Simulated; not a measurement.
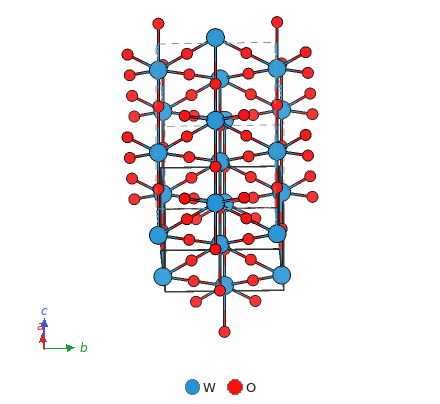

System WO3 (space group P4/nmm, No. 129); source of the atomic positions: the input geometry of an electronic-structure calculation (not necessarily at equilibrium).

Bonds are taken as O–W below 2.5 Å; no other contact counts. The graph is simplified in the usual way: terminal and isolated atoms are pruned, two-connected atoms become edges.

Q: What kind of net remains, and which atoms are its nodes?

A: A uninodal 6-connected, three-periodic net: W is a 6-connected node. O becomes part of the edges.

Q: Name the underlying net.

A: It is the pcu net, known from NaCl, ReO3 and the B-X framework of perovskite.

Q: Is the net interpenetrated?

A: It is a single net, without interpenetration.

Q: Give the point symbol of each node (shortest cycle at each angle).

A: W: 4^12.6^3.

Q: Give the first six terms of the coordination sequence (nodes one, two, three … edges away).

A: W: 6, 18, 38, 66, 102, 146.

Time and hardware: the run behind this (8 atoms in its input) took 9.8 s of wall time on 2 threads (processor not recorded). The program was a development build.
